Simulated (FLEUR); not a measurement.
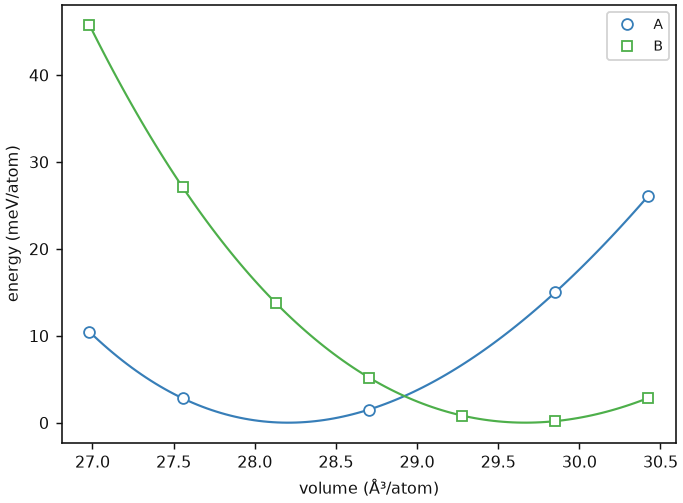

The figure compares two calculations of the energy against volume, each curve from its own zero. The first is for SnSb, space group R-3m (No. 166).

The cell holds 2 atoms.

Method: all-electron LAPW DFT, no spin polarisation; energies at scaled volumes of the given cell, shape and fractions fixed, counted from the fit's minimum, third-order Birch-Murnaghan fit (FLEUR MaX-R8.1 (later development tree)). Level: PBE.

| setting | value |
| --- | --- |
| k mesh | 8×8×8 |
| occupations | Fermi–Dirac |
| smearing width | 0.05 eV |
| potentials | all electron |
| program settings | basis FLAPW, kmax 4.1 1/bohr |

In the second, the level changes from PBE to AM05.

Which of A and B is the second calculation, and what did the change do?

A. The equilibrium volume falls from 29.67 to 28.20 Å³/atom (−5.0 %) and the bulk modulus rises from 49.6 to 57.0 GPa (+15 %).

For both, limits of the calculation: the atomic fractions, and in a volume scan the shape, are frozen while scaling, which makes layered, chain and framework solids too stiff.

V0 and the bulk modulus come from third-order Birch–Murnaghan fits.
